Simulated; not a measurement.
**Field-gradient calculation of NaTiSnP$_{3}$O$_{12}$ (part 1 of 2)**

NaTiSnP$_{3}$O$_{12}$ (R3c, 36 atoms in the cell), computed with DFT, r2SCAN, plane-wave PAW, default files, scalar-relativistic, no spin polarisation.

The structure derives from a Materials Project entry. It belongs to a series of runs on one base structure; here: functional r2SCAN. Figures and captions count atoms from 1; the log counts them from 0 in places.

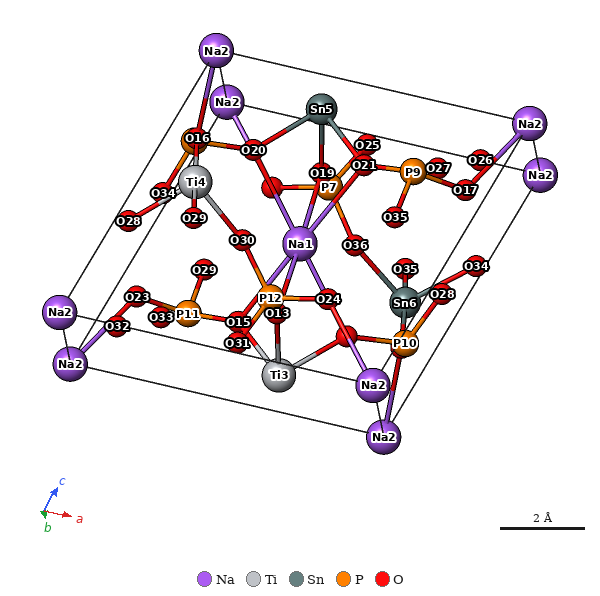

The structure as given in the input (ball-and-stick view of the reduced cell, seen at an oblique angle; atoms are numbered from 1 in the order of the input).

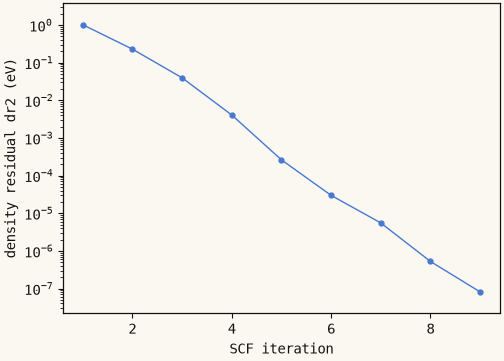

Convergence of the self-consistent field: density residual dr2 against the SCF iteration. The residual falls at every step.

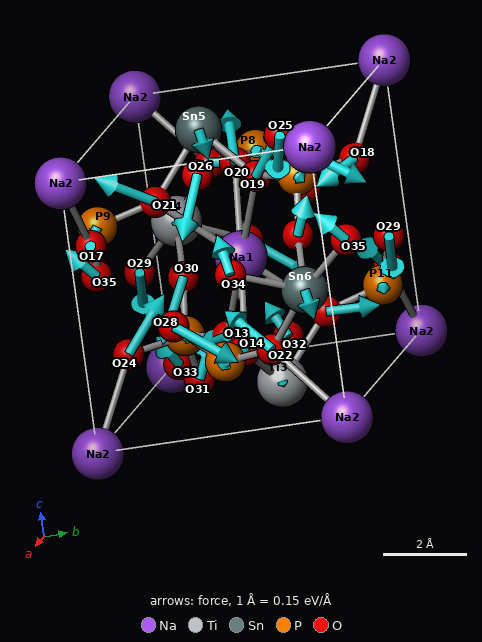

Forces on the atoms as teal arrows (ball-and-stick view of the reduced cell, seen slightly off an axis; atoms are numbered from 1 in the order of the input); the smallest are left out. The largest act on O25, O26, O27, O28, O29, O30 (0.28 eV/Å); O19, O20, O21, O22, O23, O24 (0.26 eV/Å); O13, O14, O15, O16, O17, O18 (0.21 eV/Å); O31, O32, O33, O34, O35, O36 (0.17 eV/Å), among others. The geometry is not a stationary point of this energy.

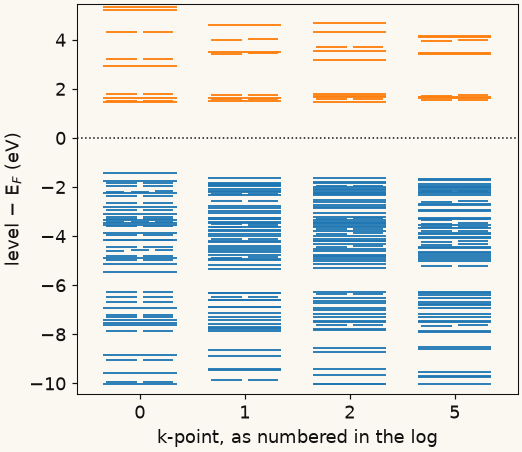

Kohn–Sham levels near the Fermi level (dotted) at the few k-points that the log prints; levels within 0.02 eV of each other stand side by side. Among these points the highest filled and lowest empty levels are 2.90 eV apart, which is the gap on the mesh.

The input that produced these results follows, with the program's output.

### Input
```yaml
crystal:
  lattice:
    - [4.3403380439, 2.505895338, 7.474943152]
    - [-4.3403380439, 2.505895338, 7.474943152]
    - [0.0, -5.011790676, 7.474943152]
  atoms:
    - { symbol: Na, position: [0.499158, 0.499158, 0.499158] }
    - { symbol: Na, position: [0.999158, 0.999158, 0.999158] }
    - { symbol: Ti, position: [0.354696, 0.354696, 0.354696] }
    - { symbol: Ti, position: [0.854696, 0.854696, 0.854696] }
    - { symbol: Sn, position: [0.646994, 0.646994, 0.646994] }
    - { symbol: Sn, position: [0.146994, 0.146994, 0.146994] }
    - { symbol: P, position: [0.248958, 0.961798, 0.541288] }
    - { symbol: P, position: [0.541288, 0.248958, 0.961798] }
    - { symbol: P, position: [0.961798, 0.541288, 0.248958] }
    - { symbol: P, position: [0.461798, 0.748958, 0.041288] }
    - { symbol: P, position: [0.041288, 0.461798, 0.748958] }
    - { symbol: P, position: [0.748958, 0.041288, 0.461798] }
    - { symbol: O, position: [0.574497, 0.220281, 0.439128] }
    - { symbol: O, position: [0.439128, 0.574497, 0.220281] }
    - { symbol: O, position: [0.220281, 0.439128, 0.574497] }
    - { symbol: O, position: [0.720281, 0.074497, 0.939128] }
    - { symbol: O, position: [0.939128, 0.720281, 0.074497] }
    - { symbol: O, position: [0.074497, 0.939128, 0.720281] }
    - { symbol: O, position: [0.418807, 0.779021, 0.566783] }
    - { symbol: O, position: [0.566783, 0.418807, 0.779021] }
    - { symbol: O, position: [0.779021, 0.566783, 0.418807] }
    - { symbol: O, position: [0.279021, 0.918807, 0.066783] }
    - { symbol: O, position: [0.066783, 0.279021, 0.918807] }
    - { symbol: O, position: [0.918807, 0.066783, 0.279021] }
    - { symbol: O, position: [0.282155, 0.133463, 0.502287] }
    - { symbol: O, position: [0.502287, 0.282155, 0.133463] }
    - { symbol: O, position: [0.133463, 0.502287, 0.282155] }
    - { symbol: O, position: [0.633463, 0.782155, 0.002287] }
    - { symbol: O, position: [0.002287, 0.633463, 0.782155] }
    - { symbol: O, position: [0.782155, 0.002287, 0.633463] }
    - { symbol: O, position: [0.722041, 0.875667, 0.482977] }
    - { symbol: O, position: [0.482977, 0.722041, 0.875667] }
    - { symbol: O, position: [0.875667, 0.482977, 0.722041] }
    - { symbol: O, position: [0.375667, 0.222041, 0.982977] }
    - { symbol: O, position: [0.982977, 0.375667, 0.222041] }
    - { symbol: O, position: [0.222041, 0.982977, 0.375667] }
kpoints:
  mp_grid: { grid: [3, 3, 3] }
scf:
  occupations: { method: fermi_dirac, width: 0.02 }
hamiltonian:
  xc: r2scan
  pseudopotentials: { kind: paw }
output:
  forces: true
  stress: true
  populations: true
  efg:
    quadrupole_moments_barn: { Na: 0.104, Ti: 0.247, Sn: -0.132, O: -0.02558 }
    contact_densities: true
```

Run as:
```bash
dft run input.yaml --threads 1 --pin off --max-ram 2560MiB --backend cpu --events-out ev --progress --plain --runs-dir out
```

### Log
```
Sn: output.efg is read without spin–orbit coupling, which moves field gradients at and beside such atoms by some per cent and up to a factor of two; PAW files take it under magnetization.noncollinear and magnetization.spin_orbit
Engine: dft, aarch64-unknown-linux-gnu
Pseudopotentials: kind: paw
Pseudopotential: Na, paw, valence charge 9, recommended cutoff 500 eV (meta_gga), Na.paw
Pseudopotential: Ti, paw, valence charge 12, recommended cutoff 500 eV (meta_gga), Ti.paw
Pseudopotential: Sn, paw, valence charge 14, recommended cutoff 500 eV (meta_gga), Sn.paw
Pseudopotential: P, paw, valence charge 5, recommended cutoff 500 eV (meta_gga), P.paw
Pseudopotential: O, paw, valence charge 6, recommended cutoff 500 eV (meta_gga), O.paw
Functional definition: r2SCAN
  parameter k0 = 0.174
  parameter k1 = 0.065
  parameter a1 = 4.9479
  exchange = r2scan_x(k0 = k0, k1 = k1, a1 = a1)
  correlation = r2scan_c
Crystal: 36 atoms, lattice volume = 487.804 Å³
Basis set: ecut = 500 eV, 12405 PW (Γ), exchange–correlation on 288×288×288 points (64 copies of the dense FFT grid, shifted against one another)
Bands: 158, of which v1, the nominal top of the filled ones, is band 122 counted from 1 (121 counted from 0)
Symmetry: 6 space group operations
Space group: R3c (ITA 161), of the structure as read, at distance tolerance 7.9e-5 Å
k-points: 6 of 27 (time reversal used)
Non-local potential: Na, projectors of the file, l = 0: 3, l = 1: 2, l = 2: 1
Non-local potential: Ti, projectors of the file, l = 0: 3, l = 1: 2, l = 2: 3, l = 3: 1
Non-local potential: Sn, projectors of the file, l = 0: 2, l = 1: 2, l = 2: 2, l = 3: 2
Non-local potential: P, projectors of the file, l = 0: 2, l = 1: 2, l = 2: 2
Non-local potential: O, projectors of the file, l = 0: 2, l = 1: 2, l = 2: 1
PAW form: soft (Blöchl's): semilocal exchange-correlation on the pseudo side does not see the compensation charge
PAW frozen core: Na, regenerated for the run's functional (the file was generated under x = pbe(κ = 0.804, μ = 0.2195149727645171), c = pbe(β = 0.06672455060314922))
PAW frozen core: Ti, regenerated for the run's functional (the file was generated under x = pbe(κ = 0.804, μ = 0.2195149727645171), c = pbe(β = 0.06672455060314922))
PAW frozen core: Sn, regenerated for the run's functional (the file was generated under x = pbe(κ = 0.804, μ = 0.2195149727645171), c = pbe(β = 0.06672455060314922))
PAW frozen core: P, regenerated for the run's functional (the file was generated under x = pbe(κ = 0.804, μ = 0.2195149727645171), c = pbe(β = 0.06672455060314922))
PAW frozen core: O, regenerated for the run's functional (the file was generated under x = pbe(κ = 0.804, μ = 0.2195149727645171), c = pbe(β = 0.06672455060314922))
PAW one-centre angular grid: Na, 302 points (default); XC on 339 of its mesh's 2595 points in the sphere
PAW one-centre angular grid: Ti, 590 points (default); XC on 160 Gauss nodes
PAW one-centre angular grid: Sn, 590 points (default); XC on 249 of its mesh's 2787 points in the sphere
PAW one-centre angular grid: P, 302 points (default); XC on 160 Gauss nodes
PAW one-centre angular grid: O, 302 points (default); XC on 160 Gauss nodes
Initial density: superposition of atomic densities (neutral atoms: chi_scale 0, normalization atom), corrected by the library's trained network
Initial wavefunctions: pseudopotential atomic-orbital guess
Functional: x = r2scan, c = r2scan; τ floored in thin density (d = 2e-4 eV/Å³)
SCF iter   1: F=—  HF=-38291.754879 eV  |F-HF|=—  |Δ(HF+E_count)|=         —  Δρ=1.31e-2  dr2=1.02e0  dr2_τ=3.00e0  ethr=1.77e-3  ⟨swp⟩=6.2  Hψ=4477  notcnv=0  defer=114
preconditioner: auto → Resta (q_TF=auto, 2.431 Å⁻¹)  ε∞=3.0  [insulator: Δε(μ)=3.480 eV  Ē_g=17.697 eV  σ=0.020 eV  W_gap=1.00  n_scr=118 (ndim 8)  ℏωp=25.2 eV  f_vac=0.196  D(μ)=0.00/eV (n_scr^D=0)  ε∞_Penn≈3.0]
SCF iter   2: F=—  HF=-38292.323984 eV  |F-HF|=—  |Δ(HF+E_count)|=   5.69e-1  Δρ=7.52e-3  dr2=2.29e-1  dr2_τ=4.47e-2  ethr=4.19e-4  ⟨swp⟩=4.0  Hψ=1922  notcnv=0  defer=180
SCF iter   3: F=—  HF=-38292.296541 eV  |F-HF|=—  |Δ(HF+E_count)|=   2.74e-2  Δρ=3.51e-3  dr2=3.96e-2  dr2_τ=2.92e-3  ethr=9.38e-5  ⟨swp⟩=3.0  Hψ=1548  notcnv=0  defer=180
SCF iter   4: F=—  HF=-38292.293349 eV  |F-HF|=—  |Δ(HF+E_count)|=   3.19e-3  Δρ=1.04e-3  dr2=4.07e-3  dr2_τ=6.29e-4  ethr=1.62e-5  ⟨swp⟩=2.3  Hψ=1226  notcnv=0  defer=180
SCF iter   5: F=—  HF=-38292.292967 eV  |F-HF|=—  |Δ(HF+E_count)|=   3.82e-4  Δρ=2.47e-4  dr2=2.62e-4  dr2_τ=4.01e-5  ethr=1.67e-6  ⟨swp⟩=2.0  Hψ=1268  notcnv=0  defer=180
SCF iter   6: F=—  HF=-38292.292959 eV  |F-HF|=—  |Δ(HF+E_count)|=   7.83e-6  Δρ=8.10e-5  dr2=2.98e-5  dr2_τ=3.47e-6  ethr=1.07e-7  ⟨swp⟩=2.7  Hψ=1504  notcnv=0  defer=180
SCF iter   7: F=—  HF=-38292.293195 eV  |F-HF|=—  |Δ(HF+E_count)|=   2.36e-4  Δρ=2.98e-5  dr2=5.52e-6  dr2_τ=3.71e-7  ethr=1.22e-8  ⟨swp⟩=2.0  Hψ=1300  notcnv=0  defer=180
SCF iter   8: F=—  HF=-38292.293196 eV  |F-HF|=—  |Δ(HF+E_count)|=   1.02e-6  Δρ=1.01e-5  dr2=5.22e-7  dr2_τ=6.34e-8  ethr=2.26e-9  ⟨swp⟩=2.2  Hψ=1273  notcnv=0  defer=180
SCF iter   9: F=-38292.293197 eV  HF=-38292.293197 eV  |F-HF|=1.31e-9  |Δ(HF+E_count)|=   2.47e-7  Δρ=3.49e-6  dr2=8.10e-8  dr2_τ=4.02e-9  ethr=4.10e-11  ⟨swp⟩=18.2  Hψ=5893  notcnv=0
SCF 1 converged in 9 iterations: F = -38292.293197 eV  dr2 = 8.10e-8
  greatest PAW one-centre occupation: 1.000 electrons in one spin orbital (limit 2), on the Na atom at site 1 (counted from 0), in its partial waves of l = 0
SCF converged after 9 iterations
Free energy (F): -38292.293197 eV
Harris-Foulkes:  -38292.293197 eV  (|F-HF|=1.31e-9)
Internal energy: -38292.293197 eV  (E = F + TS)
E sigma→0 (E₀):  -38292.293197 eV
Fermi energy:    4.696846 eV
--- Per-component energies (eV) ---
  E_band       = -2182.112468
  E_kinetic    = 5900.199446
  E_local      = -19836.245463  (includes V_loc(G=0)·N_el)
  E_nonlocal   = 1490.710723
  E_hartree    = 7870.689985
  E_xc         = -3124.367052
  E_vxc        = -3531.324385  (∫ρ·V_xc dr)
  E_paw        = -18297.069414  (= ΣΔE_a)
  E_vpaw       = -2178.523267  (= ΣTr[D̂ρ^β])
  E_aug_tail   = 0.025312  (compensation charges beyond the density's cutoff)
  E_vtau       = 231.656593  (kinetic-family band-sum trace: ∫τ·v_τ [+ j·A + Jᵃ·Aᵃ] dr)
  E_ewald      = -12295.836290
  E_core_change = -0.400444  (= ΣΔE_core)
  E_smearing   = -0.000000  (= −TS)
  E_closure    = -0.000000  (closes the sum)
  Σ components = -38292.293197   (vs F -38292.293197, Δ=0.00e0)
--- Forces (eV/Å), atoms counted from 1 ---
  atom   1  Na    -0.00000000    -0.00000000    -0.00122203
  atom   2  Na     0.00000000    -0.00000000    -0.00122203
  atom   3  Ti     0.00000000     0.00000000    -0.02342894
  atom   4  Ti    -0.00000000     0.00000000    -0.02342894
  atom   5  Sn     0.00000000     0.00000000    -0.11955205
  atom   6  Sn    -0.00000000     0.00000000    -0.11955205
  atom   7  P     -0.02920509     0.00225495    -0.03041803
  atom   8  P      0.01264970    -0.02641982    -0.03041803
  atom   9  P      0.01655538     0.02416487    -0.03041803
  atom  10  P      0.02920509     0.00225495    -0.03041803
  atom  11  P     -0.01655538     0.02416487    -0.03041803
  atom  12  P     -0.01264970    -0.02641982    -0.03041803
  atom  13  O      0.19072472    -0.06615595    -0.03812435
  atom  14  O     -0.03806963     0.19825043    -0.03812435
  atom  15  O     -0.15265510    -0.13209448    -0.03812435
  atom  16  O     -0.19072472    -0.06615595    -0.03812435
  atom  17  O      0.15265510    -0.13209448    -0.03812435
  atom  18  O      0.03806963     0.19825043    -0.03812435
  atom  19  O     -0.19786002    -0.01920542     0.16785160
  atom  20  O      0.11556239    -0.16174909     0.16785160
  atom  21  O      0.08229763     0.18095452     0.16785160
  atom  22  O      0.19786002    -0.01920542     0.16785160
  atom  23  O     -0.08229763     0.18095452     0.16785160
  atom  24  O     -0.11556239    -0.16174909     0.16785160
  atom  25  O      0.17820948    -0.08572096    -0.19339359
  atom  26  O     -0.01486822     0.19719442    -0.19339359
  atom  27  O     -0.16334127    -0.11147346    -0.19339359
  atom  28  O     -0.17820948    -0.08572096    -0.19339359
  atom  29  O      0.16334127    -0.11147346    -0.19339359
  atom  30  O      0.01486822     0.19719442    -0.19339359
  atom  31  O     -0.06743939    -0.06485287     0.14216261
  atom  32  O      0.08988393    -0.02597779     0.14216261
  atom  33  O     -0.02244454     0.09083066     0.14216261
  atom  34  O      0.06743939    -0.06485287     0.14216261
  atom  35  O      0.02244454     0.09083066     0.14216261
  atom  36  O     -0.08988393    -0.02597779     0.14216261
  max |Σ_I F_I| component: 6.35e-5 eV/Å
--- Stress (GPa, compression-positive) ---
       -4.654805       0.000000       0.000000
        0.000000      -4.654805       0.000000
        0.000000       0.000000      -4.924518
  P = ⅓ Tr σ = -4.7447 GPa (-47.447 kbar)
```

Cost: the run behind this (36 atoms in its input) took 3.7 min (wall time) on one thread of Arm Neoverse V1. The host was shared, and the program was a development build.
